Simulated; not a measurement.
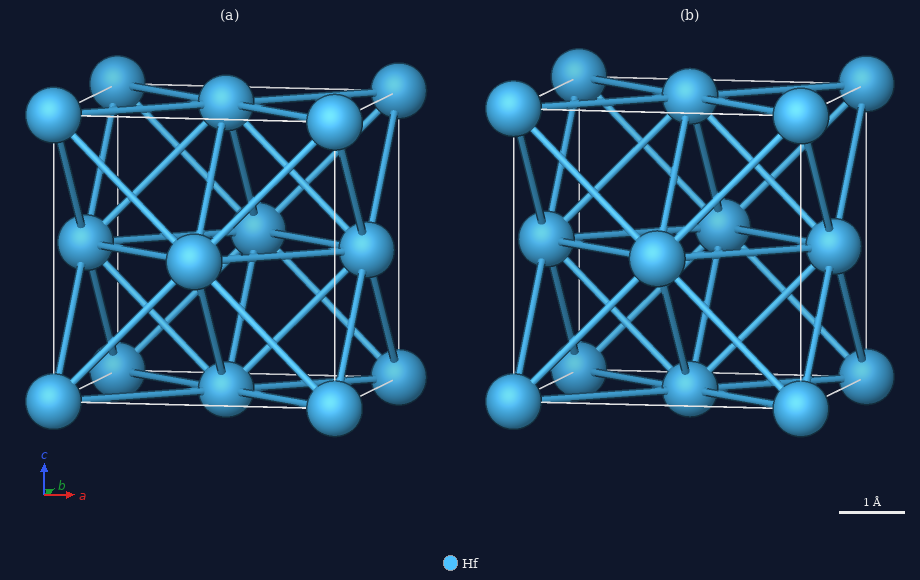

Left: a symmetric starting cell of Hf. Right: the same structure after one change, at the same scale. The picture is a ball-and-stick view of the conventional cell (4 times the calculation's cell), seen slightly off an axis. Lengths and directions refer to the drawn axes.

Level of theory: DFT LDA, scalar-relativistic, plane waves, PAW. Set-up: plane-wave cutoff 420 eV; k-point mesh 16 × 16 × 16; occupations gaussian; smearing width 0.1 eV; no spin polarisation.

> What distinguishes the right structure from the left one?

All lengths are scaled by +2.2 % (volume +6.8 %), the atoms keeping their fractional coordinates. No relaxation follows. The starting cell wasn't computed here and needn't be at equilibrium, so the pressure needn't be due to the change alone.

> How do the computed properties respond?

Among the bonded contacts that change: Hf–Hf 3.140 → 3.210 Å. The space group stays Fm-3m (No. 225). The pressure is −11.3 GPa (not all of it need come from the change, since the unchanged cell can be under pressure at this level too). All forces vanish by symmetry.

Time and hardware: the LDA single point behind this took 7.5 s of wall time on one thread (processor not recorded). Command: `dft run input.yaml --threads 1 --pin off --max-ram 1331MiB --backend cpu --events-out ev --progress --plain --runs-dir out`. The program was a development build.
